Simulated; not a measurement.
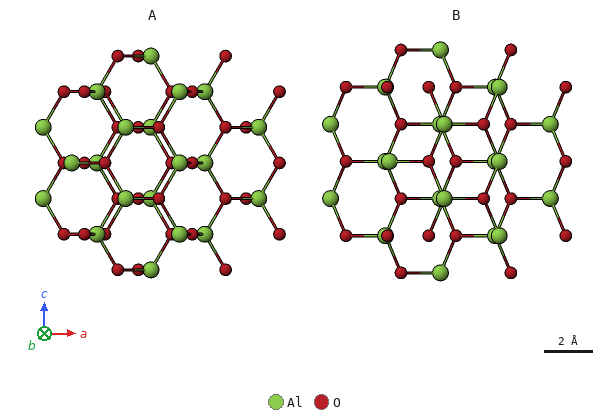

Two geometries of crystalline Al2O3 (set up in Pnnm), drawn at one scale. One is the start of a relaxation, the other its converged end. Style: ball-and-stick. Shown: the atoms within 5.8 Å of the atom that moves most (axes of the cell of the calculation), along the b axis.

Computed with an electronic-structure code, Kohn-Sham DFT of a periodic cell, r2SCAN with rVV10, built-in PAW. (plane-wave cutoff 500 eV; k-point mesh 6 × 3 × 9; occupations fermi-dirac; smearing width 0.05 eV; no spin polarisation; cell and atoms relaxed; force threshold 0.01 eV/Å; at most 40 steps)

> Which of the two is the end point?

Structure A is the relaxed one. The run lets cell and atoms move. The largest moves relative to the cell, 0.90 Å, are those of O atoms. By element the largest moves are O 0.90 Å, Al 0.61 Å. The volume changes by −6.1 %, with a 4.614 → 4.525 Å (−1.9 %), b 9.563 → 9.542 Å (−0.2 %), c 3.120 → 2.992 Å (−4.1 %). Some distances before and after: Al–O 1.823 → 1.790 Å, Al–O 1.679 → 1.673 Å. Among the angles between lasting bonds that change: O–Al–O 116.8° → 110.9°, O–Al–O 117.7° → 113.4°, Al–O–Al 117.7° → 113.4°. The space group stays Pnnm (No. 58). The energy falls by 27.6 meV per atom in 11 accepted moves (12 points after the start). Largest force component: 0.2 eV/Å at the start, 0.0011 eV/Å at the end. The pressure goes from −4.72 to 0.03 GPa. The SCF was repeated once at an unchanged geometry on a basis and grid sized afresh for the cell, which shifted the energy by 0.4 meV per atom at most.

Timing: the run behind this (10 atoms in its input) took 1.8 min on 4 threads of Arm Neoverse V2, with a peak memory of 0.92 GiB. The command was `dft run input.yaml --threads 4 --pin off --max-ram 11264MiB --backend cpu --events-out ev --progress --plain --runs-dir out`. The host was shared with other jobs. The program was a development build.
